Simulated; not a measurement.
AlCu: geometry relaxation

- system: AlCu (P-1, 10 atoms in the cell)
- method: DFT PBE, scalar-relativistic, plane waves, PAW, no spin polarisation

The structure derives from a Materials Project entry. It belongs to a series of runs on one base structure; here: shear of c along a, cell held, atoms relaxed: +3.0 %. Figures and captions count atoms from 1; the log counts them from 0 in places.

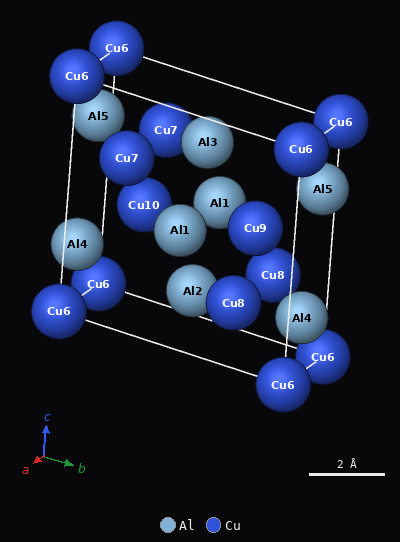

Fig. 1: The structure as given in the input (spheres-only view of the cell of the calculation, seen slightly off an axis; atoms are numbered from 1 in the order of the input). An atom can appear more than once, as a periodic image.

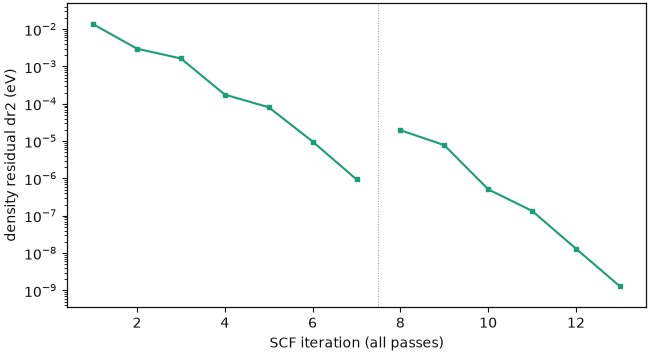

Fig. 2: Convergence of the self-consistent field: density residual dr2 against the SCF iteration. The dotted lines part the SCF passes of the relaxation: geometry steps, rejected trials and re-solves on a re-selected basis. The passes take 7 and 6 iterations.

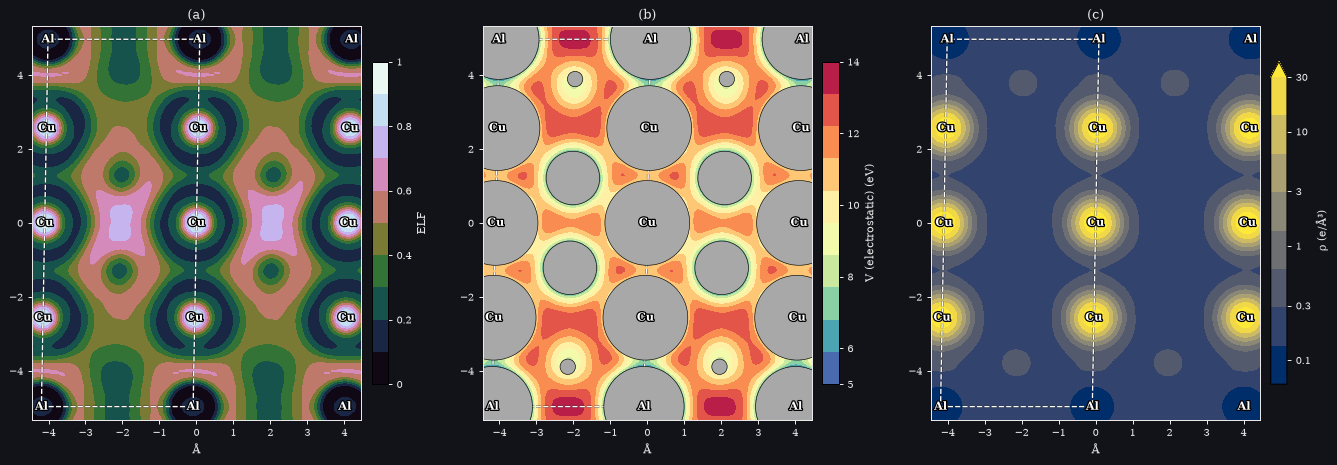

Fig. 3: (a) electron localisation function; (b) electrostatic potential energy of an electron; (c) valence charge density (pseudo) on the (011) plane of the conventional cell. Grey discs, where drawn, cover atomic cores. Atoms in the plane: Al and Cu. Al–Cu (2.41 Å): ρ is about 0.34 e/Å³ halfway; the ELF peaks at about 0.60 between the atoms. Cu–Cu (2.57 Å): the density is about 0.29 e/Å³ at the midpoint; the ELF is about 0.25 at the midpoint (no shared electron pair). Away from the nuclei the density in this plane falls to 0.16 e/Å³ at its lowest. The strong features right at Cu lie inside the PAW spheres (semicore, d or f shells) and say nothing about bonding. Outside the cores the potential energy rises away from the atoms and is highest about 1.5 Å from the nearest atoms; outside the discs it spans about 8 eV, and its zero is arbitrary. The fields are those of the smooth PAW valence density.

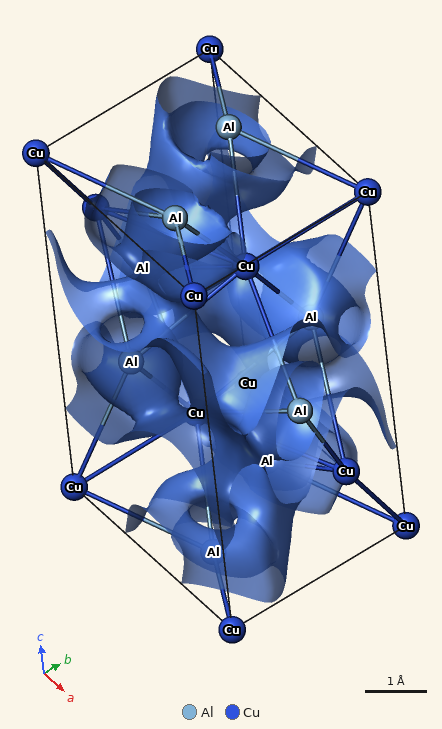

Fig. 4: Isosurface of the ELF at 0.45 (blue), seen slightly off an axis. Only the valence region is drawn (cores and ρ < 0.01 e/Å³ removed). Sticks mark near contacts. The outline is the cell set on symmetry axes. Along the contacts the grid gives the following. Al–Cu (2.41 Å): the ELF peaks at about 0.60 between the atoms. Cu–Cu (2.57 Å): the ELF is about 0.25 at the midpoint (no localised pair between them).

The input that produced these results follows, with the program's output.

## Input file
```yaml
crystal:
  lattice:
    - [4.1035087929, 0.0, 0.0]
    - [-2.0513237412, 6.0432580417, 0.0]
    - [-1.8729396204, -2.1032576631, 5.6874857432]
  atoms:
    - { symbol: Al, position: [0.0, 0.5, 0.5] }
    - { symbol: Al, position: [0.3062752971, 0.4606340077, 0.1496869749] }
    - { symbol: Al, position: [0.6937247029, 0.5393659923, 0.8503130251] }
    - { symbol: Al, position: [0.6163454762, 0.9948260285, 0.2386826098] }
    - { symbol: Al, position: [0.3836545238, 0.0051739715, 0.7613173902] }
    - { symbol: Cu, position: [0.0, 0.0, 0.0] }
    - { symbol: Cu, position: [0.9824746471, 0.2409548283, 0.7248721208] }
    - { symbol: Cu, position: [0.0175253529, 0.7590451717, 0.2751278792] }
    - { symbol: Cu, position: [0.6628619443, 0.7718076863, 0.5539981827] }
    - { symbol: Cu, position: [0.3371380557, 0.2281923137, 0.4460018173] }
basis:
  ecutwfc: 420
kpoints:
  mp_grid: { grid: [10, 6, 6] }
hamiltonian:
  xc: pbe
scf:
  occupations: { method: gaussian, width: 0.1 }
output:
  forces: true
  stress: true
  eigenvalues: true
  write_density: true
  write_potential: true
  elf: true
  volumetric_format: npy
relax:
  adjacent_minimum: "off"
  f_tol: 0.008
  max_steps: 40
```

Run as:
```bash
dft run input.yaml --threads 2 --pin off --max-ram 5120MiB --backend cpu --events-out ev --progress --plain --runs-dir out
```

## What the program printed
```
Warning: output.stress: scf.convergence.dr2_threshold = 6.4e-8 eV (the default of a walk held to its f_tol) is looser than the 1e-9 eV advised for a printed stress (1e-10 eV for each atom of the cell: 10). What an SCF threshold leaves in a stress goes as its square root, and in the free energy as the threshold itself, and one threshold admits the most on a small cell: of the crystals measured, under no hybrid functional and no lock of the moments, on runs that ended without the residual-converged pass, on stresses that held no estimate of that error, the worst erred by over 100 MPa in a component at 1e-7 eV an atom and by under 5 at 1e-10. Every solve of this run answers to scf.convergence.dr2_threshold, and the tensor of one is reported: a single SCF on the reported geometry and on this run's grids (its basis.xc_grid and basis.ecutrho_ratio typed), with scf.convergence.dr2_threshold at 1e-9 eV or tighter, prints it and tightens no other solve. Else set scf.convergence.dr2_threshold to 1e-9 eV or tighter. The threshold is an SCF's pass mark: one that does not reach it within its budget of iterations ends unconverged, or closes short of it on a stop that the run arms, and scf.convergence.dr2_threshold's page says what that costs each kind of run
Engine: dft, aarch64-unknown-linux-gnu
Pseudopotentials: kind: paw
Pseudopotential: Al, paw, valence charge 3, recommended cutoff 420 eV (normal), Al.paw
Pseudopotential: Cu, paw, valence charge 19, recommended cutoff 420 eV (normal), Cu.paw
Functional definition: PBE
  parameter kappa = 0.804
  parameter beta = 0.06672455060314922
  exchange = pbe_x(kappa = kappa, mu = beta*pi^2/3)
  correlation = pbe_c(beta = beta)
Crystal: 10 atoms, lattice volume = 141.041 Å³
Basis set: ecut = 420 eV, 2773 PW (Γ), exchange–correlation on 60×90×90 points (8 copies of the dense FFT grid, shifted against one another)
Bands: 66, of which v1, the nominal top of the filled ones, is band 55 counted from 1 (54 counted from 0)
Symmetry: 2 space group operations
Space group: P-1 (ITA 2), of the structure as read, at distance tolerance 5.2e-5 Å
k-points: 184 of 360
Non-local potential: Al, projectors of the file, l = 0: 2, l = 1: 2, l = 2: 1
Non-local potential: Cu, projectors of the file, l = 0: 3, l = 1: 2, l = 2: 3, l = 3: 1
PAW form: soft (Blöchl's): semilocal exchange-correlation on the pseudo side does not see the compensation charge
PAW one-centre angular grid: Al, 110 points (default); XC on 64 Gauss nodes
PAW one-centre angular grid: Cu, 590 points (default); XC on 64 Gauss nodes
Initial density: superposition of atomic densities (neutral atoms: chi_scale 0, normalization atom), corrected by the library's trained network
Initial wavefunctions: pseudopotential atomic-orbital guess
Functional: x = pbe(κ = 0.804, μ = 0.2195149727645171), c = pbe(β = 0.06672455060314922)
SCF iter   1: F=—  HF=-35815.556774 eV  |F-HF|=—  |Δ(HF+E_count)|=         —  Δρ=3.41e-3  dr2=1.36e-2  ethr=1.77e-3  ⟨swp⟩=6.7  Hψ=48522  notcnv=0  defer=159
preconditioner: auto → Kerker (q_TF=auto, 2.618 Å⁻¹)  [metal: Δε(μ)=0.016 eV  Ē_g=7.409 eV  σ=0.100 eV  W_gap=0.09  n_scr=46 (ndim 8)  ℏωp=26.2 eV  f_vac=0.000  D(μ)=2.14/eV (n_scr^D=8)]
SCF iter   2: F=—  HF=-35815.556082 eV  |F-HF|=—  |Δ(HF+E_count)|=   6.92e-4  Δρ=1.23e-3  dr2=3.00e-3  ethr=1.24e-5  ⟨swp⟩=2.0  Hψ=19369  notcnv=0  defer=203
SCF iter   3: F=—  HF=-35815.555807 eV  |F-HF|=—  |Δ(HF+E_count)|=   2.75e-4  Δρ=8.38e-4  dr2=1.64e-3  ethr=2.72e-6  ⟨swp⟩=2.2  Hψ=15753  notcnv=0  defer=203
SCF iter   4: F=—  HF=-35815.555569 eV  |F-HF|=—  |Δ(HF+E_count)|=   2.38e-4  Δρ=1.93e-4  dr2=1.76e-4  ethr=1.49e-6  ⟨swp⟩=2.3  Hψ=16244  notcnv=0  defer=203
SCF iter   5: F=—  HF=-35815.555552 eV  |F-HF|=—  |Δ(HF+E_count)|=   1.67e-5  Δρ=2.86e-4  dr2=8.08e-5  ethr=1.60e-7  ⟨swp⟩=2.0  Hψ=17198  notcnv=0  defer=203
SCF iter   6: F=—  HF=-35815.555538 eV  |F-HF|=—  |Δ(HF+E_count)|=   1.47e-5  Δρ=9.54e-5  dr2=9.74e-6  ethr=7.35e-8  ⟨swp⟩=2.0  Hψ=17121  notcnv=0  defer=203
SCF iter   7: F=-35815.555537 eV  HF=-35815.555537 eV  |F-HF|=1.82e-7  |Δ(HF+E_count)|=   7.29e-7  Δρ=2.28e-5  dr2=9.43e-7  ethr=1.45e-9  ⟨swp⟩=11.8  Hψ=92284  notcnv=0
SCF 1 converged in 7 iterations: F = -35815.555537 eV  dr2 = 9.43e-7
  greatest PAW one-centre occupation: 1.000 electrons in one spin orbital (limit 2), on the Cu atom at site 9 (counted from 0), in its partial waves of l = 0
relax step   1: F+E_penalty+E_count = -35815.55553675 eV  Δ(F+E_penalty+E_count) = +0.000e0 eV  max|allowed force component| = 1.652e-2 eV/Å  Δτ_max = 0.0000 Å  (7 SCF iters, dr2 threshold 1.60e-6 eV, accepted)
Initial density: handed on by an earlier stage of this run
Initial wavefunctions: those handed on with the density
iter 1 solved again at ethr=1.77e-8 eV; its pass at ethr=3.10e-3 eV (dr2=1.95e-5 eV) is discarded
SCF iter   1: F=—  HF=-35815.555634 eV  |F-HF|=—  |Δ(HF+E_count)|=         —  Δρ=1.24e-4  dr2=1.96e-5  ethr=1.77e-8  ⟨swp⟩=2.1  Hψ=33089  notcnv=0
preconditioner: auto → Kerker (q_TF=auto, 2.618 Å⁻¹)  [metal: Δε(μ)=0.019 eV  Ē_g=7.406 eV  σ=0.100 eV  W_gap=0.11  n_scr=46 (ndim 8)  ℏωp=26.2 eV  f_vac=0.000  D(μ)=2.14/eV (n_scr^D=8)]
SCF iter   2: F=—  HF=-35815.555634 eV  |F-HF|=—  |Δ(HF+E_count)|=   2.03e-7  Δρ=7.18e-5  dr2=7.79e-6  ethr=1.77e-8  ⟨swp⟩=1.0  Hψ=11402  notcnv=0
SCF iter   3: F=—  HF=-35815.555631 eV  |F-HF|=—  |Δ(HF+E_count)|=   2.54e-6  Δρ=2.10e-5  dr2=5.10e-7  ethr=7.08e-9  ⟨swp⟩=2.1  Hψ=19875  notcnv=0
SCF iter   4: F=—  HF=-35815.555631 eV  |F-HF|=—  |Δ(HF+E_count)|=   1.08e-7  Δρ=1.01e-5  dr2=1.35e-7  ethr=4.64e-10  ⟨swp⟩=2.0  Hψ=19487  notcnv=0
iter 5 did not close the SCF: its close was put off for the readings that it lacked (scf_convergence_deferred on its scf_iter line)
SCF iter   5: F=-35815.555631 eV  HF=-35815.555631 eV  |F-HF|=9.26e-9  |Δ(HF+E_count)|=   2.59e-8  Δρ=2.51e-6  dr2=1.31e-8  ethr=1.23e-10  ⟨swp⟩=2.8  Hψ=17626  notcnv=0
SCF iter   6: F=-35815.555631 eV  HF=-35815.555631 eV  |F-HF|=6.11e-10  |Δ(HF+E_count)|=   2.76e-9  Δρ=6.26e-7  dr2=1.28e-9  ethr=1.20e-11  ⟨swp⟩=8.5  Hψ=67985  notcnv=0
SCF 2 converged in 6 iterations: F = -35815.555631 eV  dr2 = 1.28e-9
relax step   2: F+E_penalty+E_count = -35815.55563085 eV  Δ(F+E_penalty+E_count) = -9.410e-5 eV  max|allowed force component| = 7.957e-3 eV/Å  Δτ_max = 0.0023 Å  (6 SCF iters, accepted)
SCF converged after 6 iterations
Free energy (F): -35815.555631 eV
Harris-Foulkes:  -35815.555631 eV  (|F-HF|=6.11e-10)
Internal energy: -35815.544954 eV  (E = F + TS)
E sigma→0 (E₀):  -35815.550292 eV
Entropy (-TS):   -0.010677 eV (-1.068 meV/atom)
Fermi energy:    11.911207 eV
--- Per-component energies (eV) ---
  E_band       = -2249.474989
  E_kinetic    = 1615.072149
  E_local      = -28348.257895  (includes V_loc(G=0)·N_el)
  E_nonlocal   = 1979.799863
  E_hartree    = 12740.160747
  E_xc         = -650.718482
  E_vxc        = -728.482260  (∫ρ·V_xc dr)
  E_paw        = -10634.814428  (= ΣΔE_a)
  E_vpaw       = -2247.932082  (= ΣTr[D̂ρ^β])
  E_aug_tail   = 0.001359  (compensation charges beyond the density's cutoff)
  E_ewald      = -12516.788268
  E_smearing   = -0.010677  (= −TS)
  E_closure    = 0.000000  (closes the sum)
  Σ components = -35815.555631   (vs F -35815.555631, Δ=0.00e0)
--- Forces (eV/Å), atoms counted from 1 ---
  atom   1  Al     0.00000000     0.00000000     0.00000000
  atom   2  Al     0.00681016    -0.00147196    -0.00077395
  atom   3  Al    -0.00681016     0.00147196     0.00077395
  atom   4  Al    -0.00795731    -0.00127144     0.00462097
  atom   5  Al     0.00795731     0.00127144    -0.00462097
  atom   6  Cu     0.00000000     0.00000000     0.00000000
  atom   7  Cu    -0.00524650    -0.00292483     0.00451597
  atom   8  Cu     0.00524650     0.00292483    -0.00451597
  atom   9  Cu    -0.00307541    -0.00348520     0.00334233
  atom  10  Cu     0.00307541     0.00348520    -0.00334233
  max |Σ_I F_I| component: 0.00e0 eV/Å
--- Stress (GPa, compression-positive) ---
       -0.050225       0.237742      -2.435809
        0.237742       0.239089       0.000483
       -2.435809       0.000483       0.111106
  P = ⅓ Tr σ = 0.1000 GPa (1.000 kbar)
--- Band table (eV; the first three rows and the last of 184) ---
  k-point 0: bands = ["-101.8200", "-101.8199", "-101.7382", "-101.7382", "-101.6795", "-59.2077", "-59.2063", "-59.1744", "-59.1736", "-59.1544", "-59.1544", "-59.1267", "-59.1261", "-59.0994", "-59.0959", "-59.0935", "-59.0721", "-59.0714", "-59.0171", "-58.9949", "1.1290", "5.1809", "5.2314", "5.4292", "5.5646", "6.3431", "6.4504", "6.9877", "7.0728", "7.2323", "7.2937", "7.3883", "7.4356", "7.4912", "7.6183", "7.7603", "7.8432", "7.8516", "7.9368", "7.9635", "8.1329", "8.1409", "8.2566", "8.3268", "8.3855", "8.4541", "8.6622", "8.7156", "9.0010", "9.1950", "9.3220", "9.6730", "11.4132", "11.6892", "12.7992", "13.1225", "13.1968", "13.8690", "13.8730", "14.1084", "15.0911", "15.6782", "17.6575", "17.9724", "17.9820", "18.3035"]
  k-point 1: bands = ["-101.8200", "-101.8199", "-101.7382", "-101.7382", "-101.6795", "-59.2079", "-59.2062", "-59.1744", "-59.1736", "-59.1544", "-59.1544", "-59.1267", "-59.1261", "-59.0994", "-59.0957", "-59.0935", "-59.0722", "-59.0713", "-59.0172", "-58.9948", "1.2542", "4.2215", "5.0115", "5.6670", "5.9890", "6.4243", "6.6850", "7.0193", "7.1048", "7.2511", "7.3830", "7.3953", "7.4397", "7.4510", "7.6431", "7.6629", "7.7261", "7.8165", "7.9991", "8.1104", "8.1270", "8.1567", "8.3161", "8.4113", "8.4236", "8.4876", "8.6362", "8.6795", "8.9556", "9.2009", "9.4924", "10.0906", "11.1058", "11.9634", "12.3784", "12.5858", "13.0605", "13.7459", "14.0143", "14.5436", "15.7545", "16.1170", "16.6236", "16.7928", "17.2402", "17.7912"]
  k-point 2: bands = ["-101.8200", "-101.8199", "-101.7382", "-101.7382", "-101.6795", "-59.2082", "-59.2060", "-59.1744", "-59.1735", "-59.1544", "-59.1543", "-59.1266", "-59.1262", "-59.0995", "-59.0954", "-59.0936", "-59.0724", "-59.0712", "-59.0174", "-58.9948", "1.6173", "3.2125", "4.8026", "5.4612", "6.3677", "6.6839", "6.8099", "7.1087", "7.2384", "7.3545", "7.3796", "7.4102", "7.4258", "7.4713", "7.5358", "7.6377", "7.7203", "7.7814", "8.0280", "8.1115", "8.1805", "8.2893", "8.3486", "8.4474", "8.5738", "8.5809", "8.6168", "8.6274", "8.8695", "9.1753", "10.5251", "10.9159", "10.9366", "11.2215", "11.5645", "12.8802", "13.2185", "13.6815", "13.9794", "14.5229", "15.0872", "15.4342", "15.7369", "16.5514", "17.1186", "17.6507"]
  k-point 183: bands = ["-101.8200", "-101.8199", "-101.7382", "-101.7382", "-101.6795", "-59.2086", "-59.2067", "-59.1730", "-59.1726", "-59.1556", "-59.1550", "-59.1272", "-59.1267", "-59.0993", "-59.0948", "-59.0935", "-59.0724", "-59.0708", "-59.0173", "-58.9948", "3.9979", "4.1133", "5.1178", "5.1450", "5.3867", "5.4285", "6.2133", "7.1438", "7.2541", "7.3147", "7.3519", "7.5267", "7.5698", "7.5856", "7.7730", "7.8477", "7.9416", "7.9644", "7.9878", "8.1018", "8.1420", "8.2407", "8.2452", "8.3790", "8.4615", "8.5671", "8.5857", "8.6449", "8.7233", "8.7712", "8.8268", "9.6543", "9.7120", "10.3340", "11.3241", "12.3902", "12.4822", "12.6906", "13.0385", "13.9397", "14.0064", "16.2198", "16.4511", "17.2441", "17.2474", "17.9703"]
--- Relaxed structure (2 steps of the walk, 2 accepted, 0 SCFs on fresh bases) ---
  F+E_penalty+E_count = -35815.55563085 eV   max|allowed force component| = 7.957e-3 eV/Å
  atoms:
    - { symbol: Al, position: [0.0, 0.5, 0.5] }
    - { symbol: Al, position: [0.3068235544976198, 0.4606127533381735, 0.1496688030076508] }
    - { symbol: Al, position: [0.6931764455023802, 0.5393872466618266, 0.8503311969923493] }
    - { symbol: Al, position: [0.616307827705887, 0.9948674841309949, 0.23882034344420372] }
    - { symbol: Al, position: [0.3836921722941132, 0.005132515869005205, 0.7611796565557962] }
    - { symbol: Cu, position: [0.0, 0.0, 0.0] }
    - { symbol: Cu, position: [0.9823375018860054, 0.24095109318704683, 0.7249261869430267] }
    - { symbol: Cu, position: [0.017662498113994507, 0.7590489068129531, 0.2750738130569732] }
    - { symbol: Cu, position: [0.6628683056097329, 0.7717426731533367, 0.5540298663967813] }
    - { symbol: Cu, position: [0.3371316943902671, 0.22825732684666328, 0.4459701336032187] }
```

## Trajectory as extended XYZ (Å, eV, eV/Å), 2 frames, from step=1 to step=2
```
10
Lattice="4.1035 0.0000 0.0000 -2.0513 6.0433 0.0000 -1.8729 -2.1033 5.6875" Properties=species:S:1:pos:R:3:forces:R:3 step=1 energy=-35815.55554
Al   -1.9621    1.9700    2.8437    0.0000   0.0000   0.0000
Al    0.0315    2.4689    0.8513    0.0165  -0.0019  -0.0031
Al    0.1477    1.4711    4.8361   -0.0165   0.0019   0.0031
Al    0.0414    5.5100    1.3575   -0.0147  -0.0019   0.0086
Al    0.1378   -1.5700    4.3300    0.0147   0.0019  -0.0086
Cu    0.0000    0.0000    0.0000    0.0000   0.0000   0.0000
Cu    2.1797   -0.0684    4.1227   -0.0072  -0.0046   0.0070
Cu   -2.0004    4.0084    1.5648    0.0072   0.0046  -0.0070
Cu    0.0992    3.4990    3.1509   -0.0045  -0.0043   0.0049
Cu    0.0800    0.4410    2.5366    0.0045   0.0043  -0.0049
10
Lattice="4.1035 0.0000 0.0000 -2.0513 6.0433 0.0000 -1.8729 -2.1033 5.6875" Properties=species:S:1:pos:R:3:forces:R:3 step=2 energy=-35815.55563
Al   -1.9621    1.9700    2.8437    0.0000   0.0000   0.0000
Al    0.0339    2.4688    0.8512    0.0068  -0.0015  -0.0008
Al    0.1454    1.4712    4.8362   -0.0068   0.0015   0.0008
Al    0.0409    5.5099    1.3583   -0.0080  -0.0013   0.0046
Al    0.1383   -1.5699    4.3292    0.0080   0.0013  -0.0046
Cu    0.0000    0.0000    0.0000    0.0000   0.0000   0.0000
Cu    2.1790   -0.0686    4.1230   -0.0052  -0.0029   0.0045
Cu   -1.9998    4.0086    1.5645    0.0052   0.0029  -0.0045
Cu    0.0993    3.4986    3.1510   -0.0031  -0.0035   0.0033
Cu    0.0799    0.4414    2.5364    0.0031   0.0035  -0.0033
```

## Results in brief

```json
{"quantity": "outcome", "value": "converged"}
{"quantity": "space group (tolerance 0.01 Å)", "value": "P-1 (2)"}
{"quantity": "electrons treated", "value": "110"}
{"quantity": "free energy", "value": "−35815.5556 eV"}
{"quantity": "Fermi energy", "value": "11.911 eV"}
{"quantity": "gap on the k-point mesh", "value": "none (metallic)"}
{"quantity": "pressure", "value": "0.10 GPa"}
{"quantity": "final volume", "value": "141.04 Å³"}
{"quantity": "largest force (length of the vector) at the end", "value": "0.009 eV/Å"}
{"quantity": "final cell", "value": "a = 4.104 Å, b = 6.382 Å, c = 6.347 Å, α = 102.65°, β = 107.16°, γ = 108.75°"}
{"quantity": "hardware", "value": "2 threads of Arm Neoverse V2, 24 GiB of memory available, shared host"}
{"quantity": "wall time", "value": "94 s (CPU time 3.1 min)"}
{"quantity": "peak memory", "value": "1.3 GiB"}
```

Warnings of the run: the SCF threshold is looser than advised for the printed stress.
